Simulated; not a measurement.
# Geometry relaxation of Al24As23Se (charge +1) (part 3 of 3)

The same run, continued: Al24As23Se (defect cell, 48 atoms in the cell, total charge +1); DFT PBE, scalar-relativistic, plane waves, PAW, no spin polarisation; cutoff 420 eV, 2×2×2 k-mesh, Gaussian smearing of 0.01 eV. The structure derives from a Materials Project entry. It belongs to a series of runs on one base structure; here: Se on a As site (b), charge +1, atoms relaxed at the host's cell.

### Trajectory as extended XYZ (Å, eV, eV/Å), 2 frames, from step=1 to step=2
```
48
Lattice="4.0417 7.0003 6.6412 -8.0833 0.0000 6.6412 4.0417 -7.0003 6.6412" Properties=species:S:1:pos:R:3:forces:R:3 step=1 energy=-130090.60888
Al   -2.0208   -1.1667    6.5431    0.0000   0.0000   0.0115
Al   -2.0208   -1.1667   13.2961    0.0000   0.0000   0.0220
Al   -4.0517    2.3351    6.6344   -0.0299  -0.0295   0.0224
Al    2.0273   -1.1589    6.6344   -0.0105   0.0406   0.0224
Al    4.0367   -4.6707    6.6458    0.0199  -0.0324   0.0287
Al    0.0065    2.3440    6.6420    0.0318  -0.0094   0.0164
Al    0.0035    2.3239   13.2756    0.0405  -0.0112   0.0224
Al    2.0266   -1.1691   13.2869    0.0181   0.0334   0.0287
Al   -6.0749   -1.1664    6.6420   -0.0077   0.0322   0.0164
Al    4.0408    2.3396    6.6458   -0.0380  -0.0011   0.0287
Al    0.0059   -4.6778    6.6420   -0.0240  -0.0228   0.0164
Al    2.0208    5.8336    6.6449    0.0000   0.0000   0.0348
Al    0.0826   -2.3804    9.9908   -0.0397   0.0245   0.0036
Al   -4.0361    4.6645    9.9707   -0.0399   0.0409   0.0122
Al   -2.0214    1.2617    9.9908   -0.0013  -0.0466   0.0036
Al    4.0368   -2.3370    9.9707    0.0554   0.0141   0.0122
Al    2.0106    1.1770    3.3318   -0.0060   0.0026   0.0578
Al    2.0348    1.1704    9.9730    0.0053   0.0039   0.0578
Al   -2.0246   -5.8476    9.9730    0.0007  -0.0065   0.0578
Al   -0.0046    4.6660    9.9693    0.0409   0.0424  -0.0114
Al   -4.1236   -2.3815    9.9908    0.0411   0.0222   0.0036
Al    6.0618    1.1727    9.9707   -0.0155  -0.0550   0.0122
Al   -2.0193    1.1712    3.3281    0.0162  -0.0567  -0.0114
Al    0.0031   -2.3370    3.3281   -0.0572   0.0143  -0.0114
Se   -2.0208   -1.1667    9.1360    0.0000   0.0000  -0.0407
As   -2.0208   -1.1667   15.7819    0.0000   0.0000  -0.0367
As   -4.0546    2.3320    9.1228    0.0045  -0.0275  -0.0340
As    2.0261   -1.1548    9.1228   -0.0260   0.0099  -0.0340
As    4.0358   -4.6623    9.1341    0.0077  -0.0055  -0.0316
As    0.0155    2.3297    9.1317   -0.0076  -0.0247  -0.0362
As    0.0077    2.3229   15.7639    0.0216   0.0176  -0.0340
As    2.0198   -1.1741   15.7753    0.0009   0.0094  -0.0316
As   -6.0670   -1.1514    9.1317    0.0252   0.0058  -0.0362
As    4.0486    2.3362    9.1341   -0.0086  -0.0039  -0.0316
As   -0.0110   -4.6784    9.1317   -0.0176   0.0189  -0.0362
As    2.0208    5.8336    9.1433    0.0000   0.0000  -0.0411
As   -0.0009   -2.3287   12.4562   -0.0432   0.0232  -0.0081
As   -4.0416    4.6638   12.4538   -0.0321   0.0168  -0.0003
As   -2.0245    1.1635   12.4562    0.0015  -0.0490  -0.0081
As    4.0390   -2.3319   12.4538    0.0306   0.0193  -0.0003
As    2.0222    1.1721    5.8175    0.0020  -0.0021  -0.0286
As    2.0248    1.1628   12.4587   -0.0028  -0.0007  -0.0286
As   -2.0262   -5.8351   12.4587    0.0008   0.0027  -0.0286
As   -0.0180    4.6579   12.4625    0.0455   0.0230   0.0253
As   -4.0370   -2.3350   12.4562    0.0417   0.0258  -0.0081
As    6.0652    1.1683   12.4538    0.0015  -0.0362  -0.0003
As   -2.0196    1.1869    5.8214   -0.0029  -0.0509   0.0253
As    0.0168   -2.3446    5.8214   -0.0426   0.0279   0.0253
48
Lattice="4.0417 7.0003 6.6412 -8.0833 0.0000 6.6412 4.0417 -7.0003 6.6412" Properties=species:S:1:pos:R:3:forces:R:3 step=2 energy=-130090.61326
Al   -2.0208   -1.1667    6.5427    0.0000   0.0000  -0.0100
Al   -2.0208   -1.1667   13.2968    0.0000   0.0000  -0.0037
Al   -4.0545    2.3321    6.6361   -0.0028  -0.0049   0.0069
Al    2.0260   -1.1549    6.6361   -0.0029   0.0049   0.0069
Al    4.0375   -4.6735    6.6478    0.0022  -0.0028   0.0057
Al    0.0094    2.3433    6.6419    0.0024  -0.0031   0.0067
Al    0.0076    2.3230   13.2772    0.0056   0.0000   0.0069
Al    2.0286   -1.1670   13.2890    0.0013   0.0033   0.0057
Al   -6.0757   -1.1636    6.6419    0.0015   0.0036   0.0067
Al    4.0380    2.3404    6.6478   -0.0035  -0.0005   0.0057
Al    0.0039   -4.6799    6.6419   -0.0038  -0.0005   0.0067
Al    2.0208    5.8336    6.6469    0.0000   0.0000  -0.0025
Al    0.0742   -2.3752    9.9909    0.0078  -0.0040   0.0015
Al   -4.0406    4.6675    9.9704    0.0029  -0.0022   0.0035
Al   -2.0218    1.2518    9.9909   -0.0004   0.0088   0.0015
Al    4.0416   -2.3346    9.9704   -0.0034  -0.0014   0.0035
Al    2.0107    1.1757    3.3370    0.0007  -0.0009  -0.0019
Al    2.0337    1.1710    9.9782   -0.0011  -0.0001  -0.0019
Al   -2.0235   -5.8469    9.9782    0.0005   0.0010  -0.0019
Al    0.0000    4.6692    9.9678   -0.0063  -0.0039   0.0047
Al   -4.1149   -2.3768    9.9909   -0.0074  -0.0048   0.0015
Al    6.0615    1.1673    9.9704    0.0005   0.0036   0.0035
Al   -2.0188    1.1655    3.3266   -0.0002   0.0073   0.0047
Al   -0.0020   -2.3346    3.3266    0.0065  -0.0035   0.0047
Se   -2.0208   -1.1667    9.1238    0.0000   0.0000   0.0243
As   -2.0208   -1.1667   15.7758    0.0000   0.0000   0.0022
As   -4.0537    2.3283    9.1226   -0.0014   0.0022  -0.0022
As    2.0224   -1.1537    9.1226    0.0025   0.0001  -0.0022
As    4.0372   -4.6632    9.1337    0.0001  -0.0011  -0.0024
As    0.0131    2.3267    9.1299    0.0030   0.0024  -0.0006
As    0.0105    2.3256   15.7637   -0.0012  -0.0023  -0.0022
As    2.0199   -1.1724   15.7749    0.0009   0.0007  -0.0024
As   -6.0632   -1.1520    9.1299   -0.0035   0.0014  -0.0006
As    4.0471    2.3355    9.1337   -0.0010   0.0004  -0.0024
As   -0.0124   -4.6749    9.1299    0.0006  -0.0038  -0.0006
As    2.0208    5.8336    9.1365    0.0000   0.0000  -0.0007
As   -0.0042   -2.3271   12.4572   -0.0036   0.0009  -0.0056
As   -4.0452    4.6661   12.4541    0.0011  -0.0008  -0.0031
As   -2.0242    1.1599   12.4572    0.0010  -0.0036  -0.0056
As    4.0428   -2.3300   12.4541   -0.0013  -0.0006  -0.0031
As    2.0230    1.1728    5.8168   -0.0014  -0.0005  -0.0083
As    2.0250    1.1618   12.4579    0.0003   0.0014  -0.0083
As   -2.0272   -5.8348   12.4579    0.0011  -0.0009  -0.0083
As   -0.0144    4.6600   12.4649    0.0027   0.0002  -0.0081
As   -4.0341   -2.3330   12.4572    0.0026   0.0027  -0.0056
As    6.0649    1.1641   12.4541    0.0001   0.0014  -0.0031
As   -2.0196    1.1826    5.8237   -0.0012  -0.0025  -0.0081
As    0.0132   -2.3425    5.8237   -0.0015   0.0023  -0.0081
```

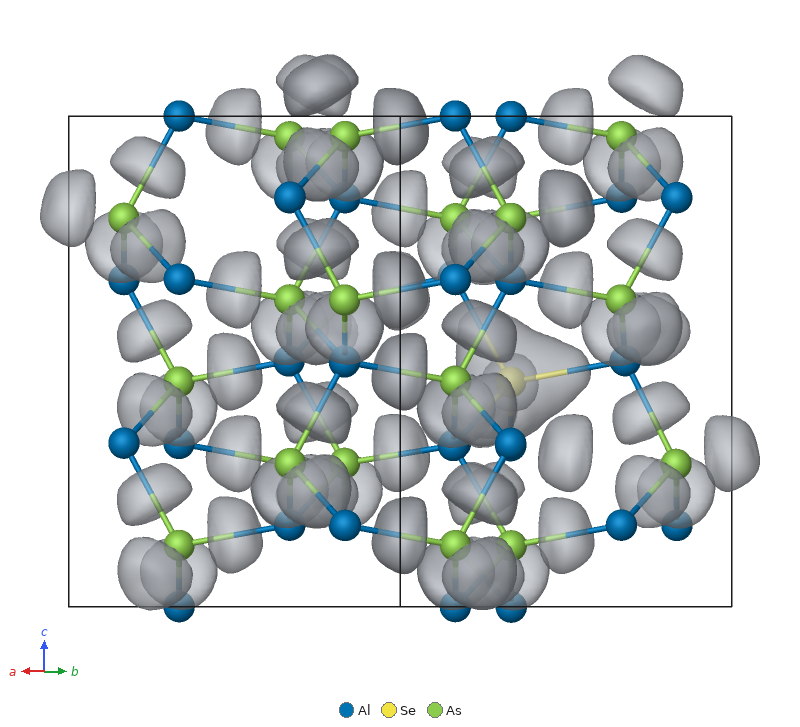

Figure 1. Isosurface of the electron localisation function at 0.7 (grey), seen along [110]. Only the valence region is drawn (cores and ρ < 0.01 e/Å³ removed). Sticks mark near contacts. The outline is the calculation cell. Along the contacts the grid gives the following. Al–As (2.46 Å): the ELF peaks at about 0.95 between the atoms, which marks a covalent bond. The plotted fields are those of the smooth pseudo-waves, so they aren't physical inside the PAW spheres.

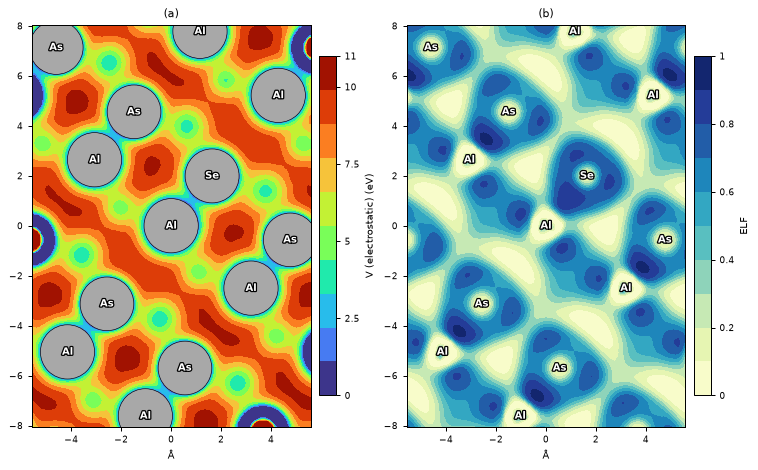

Figure 2. (a) electrostatic potential energy of an electron; (b) electron localisation function on the (101̄) plane of the calculation cell. Grey discs, where drawn, cover atomic cores. The section cuts through Al, Se and As sites. Al–As (2.49 Å): the ELF peaks at about 0.90 between the atoms, which marks a shared electron pair. Outside the cores the potential energy rises away from the atoms and is highest about 2.3 Å from the nearest atoms; outside the discs it spans about 10 eV, and its zero is arbitrary.

The run was set up as follows.

### Input file
```yaml
crystal:
  lattice:
    - [4.0416538597, 7.0003498317, 6.6411715163]
    - [-8.0833077195, 0.0, 6.6411715163]
    - [4.0416538597, -7.0003498317, 6.6411715163]
  atoms:
    - { symbol: Al, position: [0.1617463108, 0.4950796441, 0.3284129774] }
    - { symbol: Al, position: [0.5006909646, 0.8340242979, 0.6673576312] }
    - { symbol: Al, position: [0.332702349, 0.6671554071, -0.0008734318] }
    - { symbol: Al, position: [0.3338220737, 0.1657932349, 0.4993690157] }
    - { symbol: Al, position: [0.1664247764, 0.0006365984, 0.8336310617] }
    - { symbol: Al, position: [0.5010614968, 0.3328353684, 0.1662208835] }
    - { symbol: Al, position: [0.8324599016, 0.6660356823, 0.5004887404] }
    - { symbol: Al, position: [0.6669643951, 0.4997581097, 0.8339699317] }
    - { symbol: Al, position: [-0.0004457832, 0.8343948302, 0.1661687017] }
    - { symbol: Al, position: [0.667303265, 0.0002977284, 0.333091443] }
    - { symbol: Al, position: [-0.000497965, 0.3328875502, 0.6677281635] }
    - { symbol: Al, position: [0.8335221429, 0.1668554762, 0.0001888096] }
    - { symbol: Al, position: [0.3348429087, 0.4946486947, 0.6748834629] }
    - { symbol: Al, position: [0.6671744766, 0.8333277166, 0.0008501274] }
    - { symbol: Al, position: [0.5082167962, 0.668176242, 0.327982028] }
    - { symbol: Al, position: [0.4999943833, 0.167516794, 0.8338411433] }
    - { symbol: Al, position: [0.3342074587, 0.0014061155, 0.1660786063] }
    - { symbol: Al, position: [0.6680727822, 0.3327452729, 0.5008741254] }
    - { symbol: Al, position: [-0.0005880604, 0.6675407921, 0.8347394488] }
    - { symbol: Al, position: [0.8334576242, 0.5007565012, 0.1669185594] }
    - { symbol: Al, position: [0.1613153614, 0.8415501296, 0.5015095754] }
    - { symbol: Al, position: [0.8341834607, 0.0005078099, 0.66666105] }
    - { symbol: Al, position: [0.1674231679, 0.333585226, 0.0001242908] }
    - { symbol: Al, position: [0.0002518927, 0.1667909575, 0.3340898345] }
    - { symbol: Se, position: [0.2918864894, 0.6252198227, 0.458553156] }
    - { symbol: As, position: [0.6254585912, 0.9587919245, 0.7921252578] }
    - { symbol: As, position: [0.4572525805, 0.7922924129, 0.1241213009] }
    - { symbol: As, position: [0.4589590795, 0.2907879675, 0.6239192472] }
    - { symbol: As, position: [0.2918799367, 0.1256093568, 0.9578902765] }
    - { symbol: As, position: [0.6253730564, 0.4570599646, 0.2925796557] }
    - { symbol: As, position: [0.9574546342, 0.7905859139, 0.6256257462] }
    - { symbol: As, position: [0.7912236098, 0.6252132701, 0.9589426901] }
    - { symbol: As, position: [0.125912989, 0.9587063897, 0.2903932979] }
    - { symbol: As, position: [0.7922760234, 0.1245569431, 0.4585466034] }
    - { symbol: As, position: [0.1237266313, 0.4592463223, 0.7920397231] }
    - { symbol: As, position: [0.9589176276, 0.2922509609, 0.1255842942] }
    - { symbol: As, position: [0.4588371322, 0.6252779156, 0.7914860763] }
    - { symbol: As, position: [0.7915243986, 0.9584122736, 0.1253017235] }
    - { symbol: As, position: [0.6248194096, 0.7921704656, 0.4586112489] }
    - { symbol: As, position: [0.6250789403, 0.2919683902, 0.9581910652] }
    - { symbol: As, position: [0.4591033975, 0.125211049, 0.2916630429] }
    - { symbol: As, position: [0.7918777157, 0.4583297096, 0.6257700641] }
    - { symbol: As, position: [0.1249963763, 0.7924367308, 0.9585443823] }
    - { symbol: As, position: [0.9574641694, 0.627006743, 0.2920846495] }
    - { symbol: As, position: [0.2919445823, 0.9581527429, 0.6255037989] }
    - { symbol: As, position: [0.9586350569, 0.1248577319, 0.791745607] }
    - { symbol: As, position: [0.2936734097, 0.4587513162, 0.1241308361] }
    - { symbol: As, position: [0.1254179829, 0.2907975027, 0.4603400764] }
  host:
    lattice:
      - [4.0416538597, 0.0, 0.0]
      - [-2.0208269299, 3.5001749158, 0.0]
      - [0.0, 0.0, 6.6411715163]
    atoms:
      - { symbol: Al, position: [0.3333333333, 0.6666666667, 0.0006951204] }
      - { symbol: Al, position: [0.6666666667, 0.3333333333, 0.5006951204] }
      - { symbol: As, position: [0.3333333333, 0.6666666667, 0.3753048796] }
      - { symbol: As, position: [0.6666666667, 0.3333333333, 0.8753048796] }
total_charge: 1
basis:
  ecutwfc: 420
  xc_grid: 2
kpoints:
  mp_grid: { grid: [2, 2, 2], shift: [0.0, 0.0, 0.0] }
hamiltonian:
  xc: pbe
scf:
  occupations: { method: gaussian, width: 0.01 }
output:
  forces: true
  stress: false
  eigenvalues: true
  charged_corrections:
    defect_position: [0.29176829, 0.62510163, 0.45843496]
    epsilon: [[11.246, 0.0, 0.0], [0.0, 11.246, 0.0], [0.0, 0.0, 12.0316]]
  write_density: true
  write_potential: true
  elf: true
  volumetric_format: npy
relax:
  adjacent_minimum: "off"
  f_tol: 0.025
  max_steps: 45
```

Run as:
```bash
dft run input.yaml --threads 4 --pin off --max-ram 8192MiB --backend cpu --events-out ev --progress --plain --runs-dir out
```

### Summary

```csv
quantity,value
outcome,converged
electrons treated,432
free energy,−130090.6133 eV
Fermi energy,6.844 eV
gap on the k-point mesh,1.59 eV
final volume,1127.39 Å³
largest force (length of the vector) at the end,0.024 eV/Å
hardware,"4 threads of Arm Neoverse V1, 24 GiB of memory available, shared host"
wall time,65 s (CPU time 4.2 min)
peak memory,5.2 GiB
```
